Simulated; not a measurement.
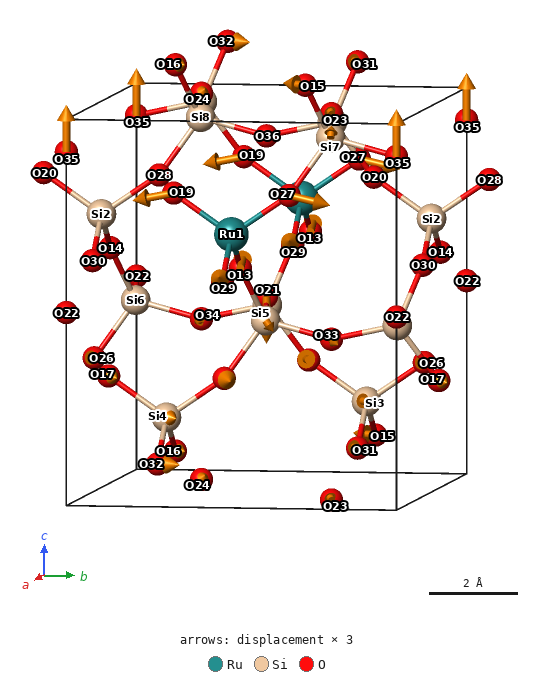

A relaxation of a defect cell of composition Si₁₁RuO₂₄. The starting structure is drawn; orange arrows show the displacements, magnified 3 times.

A ball-and-stick model of the cell of the calculation (origin shifted), seen slightly off an axis.

Case: Ru on a Si site (c), charge +0, atoms relaxed at the host's cell.

These are results of DFT PBE, scalar-relativistic, plane waves, PAW, not measurements. (plane-wave cutoff 420 eV; k-point mesh 2 × 2 × 2; occupations gaussian; smearing width 0.01 eV; mesh shifted by (0.5, 0.5, 0.5); collinear spin; atoms relaxed in a fixed cell; force threshold 0.025 eV/Å; at most 45 steps)

Question: Atoms of which element are displaced furthest, and by how much?

Answer: Oxygen: up to 0.36 Å, against 0.13 Å for silicon.

Question: Describe the change and its energy.

Answer: The energy falls by 5.488 eV per cell of the calculation in 6 geometry steps. The largest force component goes from 11 to 0.0048 eV/Å. The largest moves, 0.36 Å, are those of O atoms. By element the largest moves are O 0.36 Å, Si 0.13 Å. Ru stays in place. The cell stays as it was. Among the contacts that change: O–Ru 1.623 → 1.865 Å, O–Si 1.623 → 1.595 Å, O–Si 1.623 → 1.618 Å. Bond angles that change, for instance: Si–O–Si 153.6° → 173.1°, Ru–O–Si 153.6° → 134.4°, O–Ru–O 110.9° → 125.6°. The program noted that the starting moments weren't kept.

Limits of the set-up: the periodic images lie only 7.6 Å apart, so the values are limited by the cell's size.

Timing: the PBE relaxation behind this (36 atoms in its input) took 85 s of wall time on 4 threads of Arm Neoverse V2, with a peak memory of 1.6 GiB. Launch command: `dft run input.yaml --threads 4 --pin off --max-ram 10240MiB --backend cpu --events-out ev --progress --plain --runs-dir out`. The machine was shared, so the time is rough. The program was a development build.
